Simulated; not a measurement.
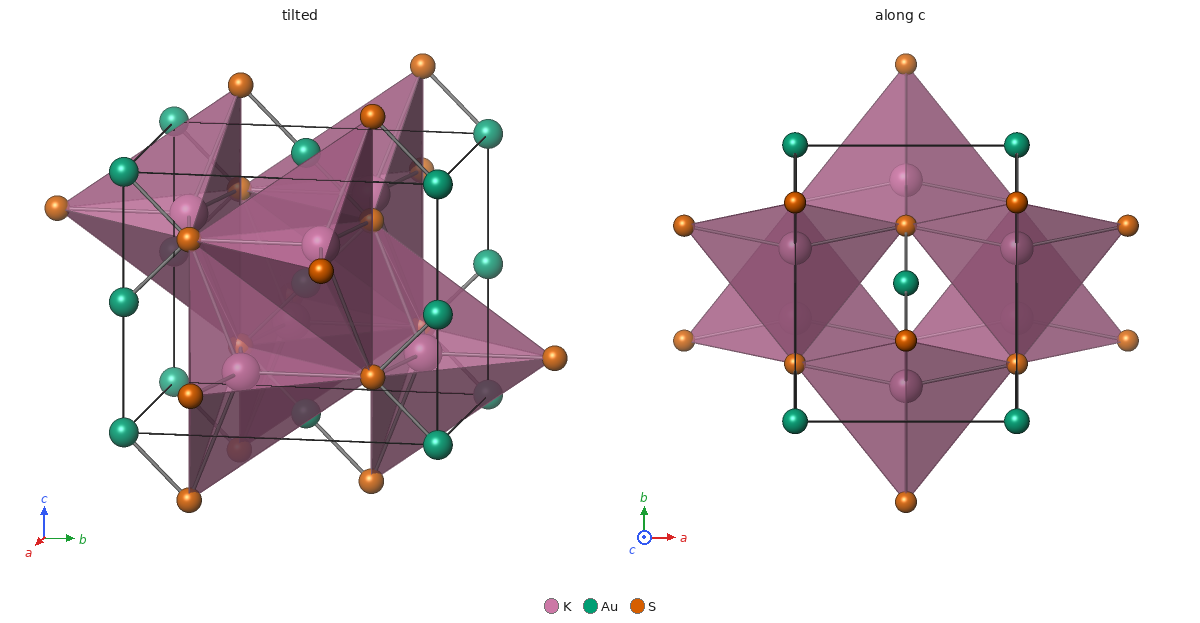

The crystal in a polyhedral representation, seen slightly off an axis and along the c axis. The frame is the conventional unit cell; atoms at its boundary are shown with their periodic copies. Some neighbours outside the box are added. Cell: a = 6.40 Å, b = 7.97 Å, c = 6.62 Å, α = 90.00°, β = 90.00°, γ = 90.00°.

The picture shows a structure as deposited in the Crystallography Open Database, scaled to 104.6 % of the listed volume; the geometry isn't optimised. It was run through an electronic-structure code as a DFT input.

> Give a description of the structure.

The stoichiometry is KAuS. The atoms follow space group Cmcm (No. 63); the Bravais lattice is base-centred orthorhombic. Cell content 4 K, 4 Au, 4 S; Z = 4. Au is linked to two S in a linear arrangement at about 2.3 Å. About every S there are five K and two Au (about 3.3 to 3.6 Å to K, 2.3 Å to Au). With all bonds counted the structure is a three-dimensional framework. Leaving out the bonds to K, what remains is AuS chains along [001].

All computed values are from the program, DFT, PAW plane waves, PBE. Settings: a kinetic-energy cutoff of 420 eV, k-points about 0.25 Å⁻¹ apart, Fermi-Dirac smearing of 0.012 eV, no spin polarisation.

> How large a gap does the method give, if there is one?

A semiconductor at this level, with a gap of 2.17 eV on the k-mesh.

> What are the atomic charges by Bader's partition?

K +0.82 e; Au -0.09 e; S -0.72 e.

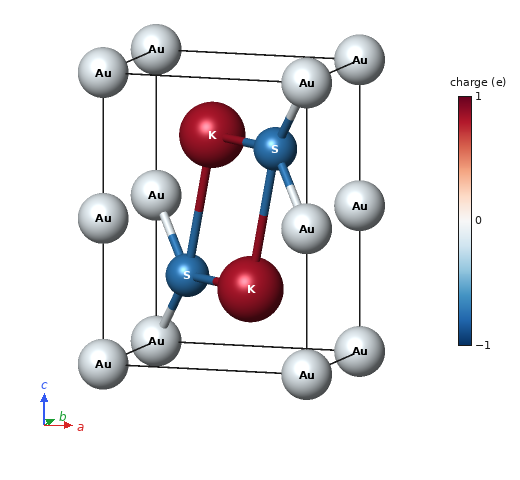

The atoms coloured by those charges. The run's cell of 6 atoms is drawn, so axes and origin can differ from the first picture.

> Has the structure come to rest?

No. The largest force is 0.23 eV/Å, on S. The pressure is 0.2 GPa.

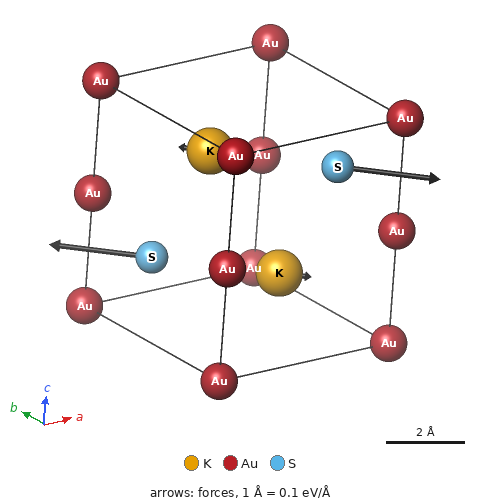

The forces as arrows. The run's cell of 6 atoms is drawn, so axes and origin can differ from the first picture.

The run behind this (6 atoms in its input) needed 63 s on one thread (processor not recorded). The program was a development build.
